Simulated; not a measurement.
# Run report: AlSi15C16 (charge −1), geometry relaxation (part 2 of 2)

Continued. System: AlSi15C16 (defect cell, 32 atoms in the cell, total charge −1). Method: DFT PBE, scalar-relativistic, plane waves, PAW, no spin polarisation; cutoff 420 eV, 2×2×2 k-mesh, Gaussian smearing of 0.02 eV. The structure derives from a Materials Project entry. It belongs to a series of runs on one base structure; here: Al_Si, charge -1, atoms relaxed at the host's cell.

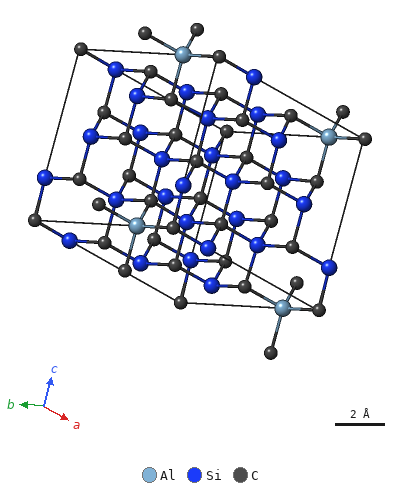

**Figure 1.** The geometry at step 3 of the log (ball-and-stick view of the cell of the calculation, seen at an oblique angle; bonded neighbours outside the cell are drawn too).

## Output, continued
```
  k-point 0: bands = ["-4.9504", "-4.9504", "-4.9504", "-4.5890", "-2.2480", "-2.2480", "-2.2480", "-2.2308", "-2.2308", "-2.2289", "-2.2289", "-2.2289", "-2.0251", "-2.0251", "-2.0251", "-1.4779", "2.1129", "2.1129", "2.1129", "2.1330", "2.1330", "2.1609", "2.1609", "2.1609", "2.3822", "2.3822", "2.3822", "3.1954", "4.9532", "4.9560", "4.9560", "4.9560", "5.2040", "5.2040", "5.2040", "5.2632", "5.2632", "5.2632", "5.3287", "5.3287", "5.5449", "5.5449", "5.5449", "6.0945", "6.8400", "6.8400", "6.8400", "6.8713", "6.8713", "6.8721", "6.9333", "6.9333", "6.9333", "7.4202", "7.4202", "7.4202", "8.5655", "8.5655", "8.5655", "8.5748", "8.5748", "8.9694", "8.9694", "8.9694", "12.8282", "12.8282", "12.8282", "12.8618", "12.8618", "12.8618", "12.9908", "12.9908", "13.1083", "13.1083", "13.1083", "13.3008", "15.1044", "15.1044", "15.1044", "15.4465", "16.9408", "16.9408", "16.9408", "16.9960", "16.9960", "17.0244", "17.0244", "17.0244", "17.1643", "17.1643", "17.1643", "17.1675", "17.1675", "17.2029", "17.2029", "17.2029"]
  k-point 1: bands = ["-5.6533", "-4.2168", "-4.1498", "-4.1498", "-3.8911", "-2.8884", "-2.8491", "-2.8491", "-2.7728", "-2.4580", "-1.7482", "-1.6775", "-1.6775", "-1.3514", "-0.9636", "-0.9636", "1.6808", "1.7174", "1.7285", "1.7285", "1.7768", "1.9709", "2.3268", "2.4410", "2.4410", "3.0515", "3.5290", "3.9553", "4.0521", "4.0521", "4.2375", "4.6966", "4.8079", "4.8079", "4.9871", "5.1789", "5.2806", "5.2806", "5.3911", "6.3160", "6.3238", "6.3238", "6.3357", "6.3843", "6.3843", "6.4758", "6.5423", "6.5423", "6.7359", "6.7644", "6.9552", "6.9552", "7.3901", "7.9185", "7.9491", "7.9491", "8.0104", "8.0512", "8.1277", "8.3116", "8.3116", "8.3559", "8.7847", "8.7847", "11.3466", "12.2912", "12.2912", "14.0084", "14.2290", "14.2378", "14.2378", "14.2450", "14.4291", "14.5522", "14.6616", "14.6616", "14.9198", "14.9198", "15.0363", "15.1689", "15.1997", "15.4626", "15.5731", "16.2410", "16.3402", "16.3402", "16.3888", "16.5149", "16.6955", "16.6955", "16.7671", "16.9795", "17.1658", "17.1658", "17.2305", "17.3164"]
--- Relaxed structure (4 steps of the walk, 4 accepted, 0 SCFs on fresh bases) ---
  F+E_penalty+E_count = -14085.35260285 eV   max|allowed force component| = 1.672e-2 eV/Å
  atoms:
    - { symbol: Al, position: [0.0, 0.25, 0.0] }
    - { symbol: Si, position: [0.24810433860894038, 0.25, 0.7480862141820381] }
    - { symbol: Si, position: [0.0, 0.4981043386089405, 0.7480862141820381] }
    - { symbol: Si, position: [0.5, 0.25, 0.5] }
    - { symbol: Si, position: [0.2519137858179619, 0.5019137858179619, 0.5000181244269024] }
    - { symbol: Si, position: [0.0, 0.75, 0.5] }
    - { symbol: Si, position: [0.7480862141820381, 0.25, 0.24810433860894038] }
    - { symbol: Si, position: [0.5000181244269024, 0.5019137858179619, 0.2519137858179619] }
    - { symbol: Si, position: [0.25191378581796187, 0.7500181244269024, 0.2519137858179619] }
    - { symbol: Si, position: [0.0, -0.0019137858179619077, 0.24810433860894038] }
    - { symbol: Si, position: [0.7480862141820381, 0.4981043386089405, 0.0] }
    - { symbol: Si, position: [0.5, 0.75, 0.0] }
    - { symbol: Si, position: [0.24810433860894038, -0.0019137858179619077, 0.0] }
    - { symbol: Si, position: [0.7518956613910595, 0.7499818755730976, 0.7518956613910595] }
    - { symbol: Si, position: [0.4999818755730977, 0.001895661391059622, 0.7518956613910595] }
    - { symbol: Si, position: [0.7518956613910595, 0.001895661391059622, 0.4999818755730977] }
    - { symbol: C, position: [0.26138200216435753, 0.5113820021643575, 0.26138200216435753] }
    - { symbol: C, position: [0.49886791583649426, 0.5008714863325732, 0.0] }
    - { symbol: C, position: [0.2508714863325733, 0.7488679158364943, 0.0] }
    - { symbol: C, position: [0.7491285136674269, 0.4979964295039211, 0.7491285136674268] }
    - { symbol: C, position: [0.5011320841635056, 0.7511320841635056, 0.7520035704960792] }
    - { symbol: C, position: [0.24799642950392098, -0.0008714863325732236, 0.7491285136674268] }
    - { symbol: C, position: [2.168404344971009e-19, 0.5008714863325732, 0.49886791583649426] }
    - { symbol: C, position: [0.7520035704960792, 0.7511320841635057, 0.5011320841635056] }
    - { symbol: C, position: [0.5011320841635057, 0.002003570496078953, 0.5011320841635057] }
    - { symbol: C, position: [0.25087148633257333, 0.25, 0.49886791583649426] }
    - { symbol: C, position: [0.0, 0.7488679158364943, 0.2508714863325733] }
    - { symbol: C, position: [0.7491285136674268, -0.0008714863325733346, 0.24799642950392098] }
    - { symbol: C, position: [0.49886791583649426, 0.25, 0.25087148633257333] }
    - { symbol: C, position: [0.0, -0.011382002164357502, 0.0] }
    - { symbol: C, position: [0.7386179978356425, 0.2500000000000001, 0.0] }
    - { symbol: C, position: [0.0, 0.2500000000000001, 0.7386179978356425] }
```

## Trajectory as extended XYZ (Å, eV, eV/Å), 4 frames, from step=1 to step=4
```
32
Lattice="-4.3797 -4.3797 4.3797 4.3797 4.3797 4.3797 -4.3797 4.3797 -4.3797" Properties=species:S:1:pos:R:3:forces:R:3 step=1 energy=-14085.31898
Al    1.0949    1.0949    1.0949    0.0000   0.0000   0.0000
Si   -3.2794    3.2796   -1.0898    0.3095   0.1332  -0.1332
Si   -1.0898    5.4692   -1.0898   -0.1332  -0.3095  -0.1332
Si   -3.2848    1.0949    1.0949    0.0000   0.0000   0.0000
Si   -1.1001    3.2900    1.1004    0.1332  -0.1332   0.3095
Si    1.0949    5.4747    1.0949    0.0000   0.0000   0.0000
Si   -3.2794   -1.0898    3.2796    0.3095  -0.1332   0.1332
Si   -1.1001    1.1004    3.2900    0.1332   0.3095  -0.1332
Si    1.0895    3.2900    3.2900   -0.3095  -0.1332  -0.1332
Si   -1.1001    1.0895   -1.1001    0.1332  -0.3095   0.1332
Si   -1.0898   -1.0898    5.4692   -0.1332  -0.1332  -0.3095
Si    1.0949    1.0949    5.4747    0.0000   0.0000   0.0000
Si   -1.1001   -1.1001    1.0895    0.1332   0.1332  -0.3095
Si   -3.2902    3.2796    3.2796   -0.3095   0.1332   0.1332
Si   -5.4695    1.1004   -1.1001   -0.1332   0.3095   0.1332
Si   -5.4695   -1.1001    1.1004   -0.1332   0.1332   0.3095
C    -0.0567    2.2466    2.2466    0.0732  -0.0732  -0.0732
C     0.0092    0.0092    4.3774   -0.0336  -0.0336   0.1794
C     2.1806    2.1806    4.3774    0.0336   0.0336   0.1794
C    -4.3820    2.1806    2.1806    0.1794   0.0336   0.0336
C    -2.1991    4.3890    2.1921    0.0336  -0.0336  -0.1794
C    -4.3705    2.1921   -2.1991   -0.0336  -0.1794   0.0336
C     0.0092    4.3774    0.0092   -0.0336   0.1794  -0.0336
C    -2.1991    2.1921    4.3890    0.0336  -0.1794  -0.0336
C    -4.3820    0.0092    0.0092    0.1794  -0.0336  -0.0336
C    -2.1876    2.1806    0.0092   -0.1794   0.0336  -0.0336
C     2.1806    4.3774    2.1806    0.0336   0.1794   0.0336
C    -4.3705   -2.1991    2.1921   -0.0336   0.0336  -0.1794
C    -2.1876    0.0092    2.1806   -0.1794  -0.0336   0.0336
C    -0.0567   -0.0567   -0.0567    0.0732   0.0732   0.0732
C    -2.1331   -2.1331    4.3230   -0.0732  -0.0732   0.0732
C    -2.1331    4.3230   -2.1331   -0.0732   0.0732  -0.0732
32
Lattice="-4.3797 -4.3797 4.3797 4.3797 4.3797 4.3797 -4.3797 4.3797 -4.3797" Properties=species:S:1:pos:R:3:forces:R:3 step=2 energy=-14085.34702
Al    1.0949    1.0949    1.0949    0.0000   0.0000   0.0000
Si   -3.2743    3.2840   -1.0941    0.1480   0.0277  -0.0277
Si   -1.0941    5.4641   -1.0941   -0.0277  -0.1480  -0.0277
Si   -3.2848    1.0949    1.0949    0.0000   0.0000   0.0000
Si   -1.0958    3.2856    1.1055    0.0277  -0.0277   0.1480
Si    1.0949    5.4747    1.0949    0.0000   0.0000   0.0000
Si   -3.2743   -1.0941    3.2840    0.1480  -0.0277   0.0277
Si   -1.0958    1.1055    3.2856    0.0277   0.1480  -0.0277
Si    1.0844    3.2856    3.2856   -0.1480  -0.0277  -0.0277
Si   -1.0958    1.0844   -1.0958    0.0277  -0.1480   0.0277
Si   -1.0941   -1.0941    5.4641   -0.0277  -0.0277  -0.1480
Si    1.0949    1.0949    5.4747    0.0000   0.0000   0.0000
Si   -1.0958   -1.0958    1.0844    0.0277   0.0277  -0.1480
Si   -3.2953    3.2840    3.2840   -0.1480   0.0277   0.0277
Si   -5.4738    1.1055   -1.0958   -0.0277   0.1480   0.0277
Si   -5.4738   -1.0958    1.1055   -0.0277   0.0277   0.1480
C    -0.0512    2.2410    2.2410    0.0082  -0.0082  -0.0082
C     0.0081    0.0081    4.3789   -0.0126  -0.0126   0.0727
C     2.1817    2.1817    4.3789    0.0126   0.0126   0.0727
C    -4.3805    2.1817    2.1817    0.0727   0.0126   0.0126
C    -2.1980    4.3879    2.1907    0.0126  -0.0126  -0.0727
C    -4.3716    2.1907   -2.1980   -0.0126  -0.0727   0.0126
C     0.0081    4.3789    0.0081   -0.0126   0.0727  -0.0126
C    -2.1980    2.1907    4.3879    0.0126  -0.0727  -0.0126
C    -4.3805    0.0081    0.0081    0.0727  -0.0126  -0.0126
C    -2.1891    2.1817    0.0081   -0.0727   0.0126  -0.0126
C     2.1817    4.3789    2.1817    0.0126   0.0727   0.0126
C    -4.3716   -2.1980    2.1907   -0.0126   0.0126  -0.0727
C    -2.1891    0.0081    2.1817   -0.0727  -0.0126   0.0126
C    -0.0512   -0.0512   -0.0512    0.0082   0.0082   0.0082
C    -2.1387   -2.1387    4.3285   -0.0082  -0.0082   0.0082
C    -2.1387    4.3285   -2.1387   -0.0082   0.0082  -0.0082
32
Lattice="-4.3797 -4.3797 4.3797 4.3797 4.3797 4.3797 -4.3797 4.3797 -4.3797" Properties=species:S:1:pos:R:3:forces:R:3 step=3 energy=-14085.35260
Al    1.0949    1.0949    1.0949    0.0000   0.0000   0.0000
Si   -3.2681    3.2847   -1.0949    0.0058  -0.0052   0.0052
Si   -1.0949    5.4580   -1.0949    0.0052  -0.0058   0.0052
Si   -3.2848    1.0949    1.0949    0.0000   0.0000   0.0000
Si   -1.0950    3.2849    1.1116   -0.0052   0.0052   0.0058
Si    1.0949    5.4747    1.0949    0.0000   0.0000   0.0000
Si   -3.2681   -1.0949    3.2847    0.0058   0.0052  -0.0052
Si   -1.0950    1.1116    3.2849   -0.0052   0.0058   0.0052
Si    1.0782    3.2849    3.2849   -0.0058   0.0052   0.0052
Si   -1.0950    1.0782   -1.0950   -0.0052  -0.0058  -0.0052
Si   -1.0949   -1.0949    5.4580    0.0052   0.0052  -0.0058
Si    1.0949    1.0949    5.4747    0.0000   0.0000   0.0000
Si   -1.0950   -1.0950    1.0782   -0.0052  -0.0052  -0.0058
Si   -3.3015    3.2847    3.2847   -0.0058  -0.0052  -0.0052
Si   -5.4746    1.1116   -1.0950    0.0052   0.0058  -0.0052
Si   -5.4746   -1.0950    1.1116    0.0052  -0.0052   0.0058
C    -0.0498    2.2397    2.2397   -0.0044   0.0044   0.0044
C     0.0088    0.0088    4.3786   -0.0076  -0.0076   0.0167
C     2.1811    2.1811    4.3786    0.0076   0.0076   0.0167
C    -4.3809    2.1811    2.1811    0.0167   0.0076   0.0076
C    -2.1986    4.3885    2.1910    0.0076  -0.0076  -0.0167
C    -4.3710    2.1910   -2.1986   -0.0076  -0.0167   0.0076
C     0.0088    4.3786    0.0088   -0.0076   0.0167  -0.0076
C    -2.1986    2.1910    4.3885    0.0076  -0.0167  -0.0076
C    -4.3809    0.0088    0.0088    0.0167  -0.0076  -0.0076
C    -2.1887    2.1811    0.0088   -0.0167   0.0076  -0.0076
C     2.1811    4.3786    2.1811    0.0076   0.0167   0.0076
C    -4.3710   -2.1986    2.1910   -0.0076   0.0076  -0.0167
C    -2.1887    0.0088    2.1811   -0.0167  -0.0076   0.0076
C    -0.0498   -0.0498   -0.0498   -0.0044  -0.0044  -0.0044
C    -2.1400   -2.1400    4.3299    0.0044   0.0044  -0.0044
C    -2.1400    4.3299   -2.1400    0.0044  -0.0044   0.0044
32
Lattice="-4.3797 -4.3797 4.3797 4.3797 4.3797 4.3797 -4.3797 4.3797 -4.3797" Properties=species:S:1:pos:R:3:forces:R:3 step=4 energy=-14085.35260
Al    1.0949    1.0949    1.0949    0.0000   0.0000   0.0000
Si   -3.2681    3.2847   -1.0949    0.0059  -0.0052   0.0052
Si   -1.0949    5.4580   -1.0949    0.0052  -0.0059   0.0052
Si   -3.2848    1.0949    1.0949    0.0000   0.0000   0.0000
Si   -1.0950    3.2849    1.1116   -0.0052   0.0052   0.0059
Si    1.0949    5.4747    1.0949    0.0000   0.0000   0.0000
Si   -3.2681   -1.0949    3.2847    0.0059   0.0052  -0.0052
Si   -1.0950    1.1116    3.2849   -0.0052   0.0059   0.0052
Si    1.0782    3.2849    3.2849   -0.0059   0.0052   0.0052
Si   -1.0950    1.0782   -1.0950   -0.0052  -0.0059  -0.0052
Si   -1.0949   -1.0949    5.4580    0.0052   0.0052  -0.0059
Si    1.0949    1.0949    5.4747    0.0000   0.0000   0.0000
Si   -1.0950   -1.0950    1.0782   -0.0052  -0.0052  -0.0059
Si   -3.3015    3.2847    3.2847   -0.0059  -0.0052  -0.0052
Si   -5.4746    1.1116   -1.0950    0.0052   0.0059  -0.0052
Si   -5.4746   -1.0950    1.1116    0.0052  -0.0052   0.0059
C    -0.0498    2.2397    2.2397   -0.0044   0.0044   0.0044
C     0.0088    0.0088    4.3786   -0.0075  -0.0075   0.0167
C     2.1811    2.1811    4.3786    0.0075   0.0075   0.0167
C    -4.3809    2.1811    2.1811    0.0167   0.0075   0.0075
C    -2.1986    4.3885    2.1910    0.0075  -0.0075  -0.0167
C    -4.3710    2.1910   -2.1986   -0.0075  -0.0167   0.0075
C     0.0088    4.3786    0.0088   -0.0075   0.0167  -0.0075
C    -2.1986    2.1910    4.3885    0.0075  -0.0167  -0.0075
C    -4.3809    0.0088    0.0088    0.0167  -0.0075  -0.0075
C    -2.1887    2.1811    0.0088   -0.0167   0.0075  -0.0075
C     2.1811    4.3786    2.1811    0.0075   0.0167   0.0075
C    -4.3710   -2.1986    2.1910   -0.0075   0.0075  -0.0167
C    -2.1887    0.0088    2.1811   -0.0167  -0.0075   0.0075
C    -0.0498   -0.0498   -0.0498   -0.0044  -0.0044  -0.0044
C    -2.1400   -2.1400    4.3299    0.0044   0.0044  -0.0044
C    -2.1400    4.3299   -2.1400    0.0044  -0.0044   0.0044
```

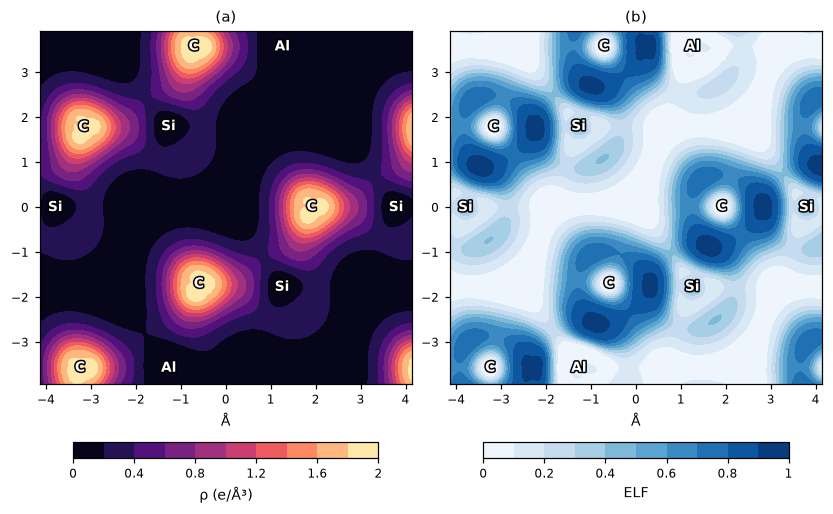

**Figure 2.** (a) valence pseudo-density; (b) electron localisation function on the (101̄) plane of the calculation cell. Atoms in the plane: Al, Si and C. Away from the nuclei the density in this plane falls to 0.05 e/Å³ at its lowest. In a PAW calculation such maps are meaningful between the atoms, not at the nuclei.

## Results in brief

```tsv
quantity	value
outcome	converged
electrons treated	128
free energy	−14085.3526 eV
Fermi energy	10.158 eV
gap on the k-point mesh	2.38 eV
final volume	336.05 Å³
largest force (length of the vector) at the end	0.020 eV/Å
wall time	7.2 s (CPU time 50 s)
peak memory	0.68 GiB
```

Hardware used: 8 threads of Arm Neoverse V1. The machine was shared with other jobs. The program was a development build.
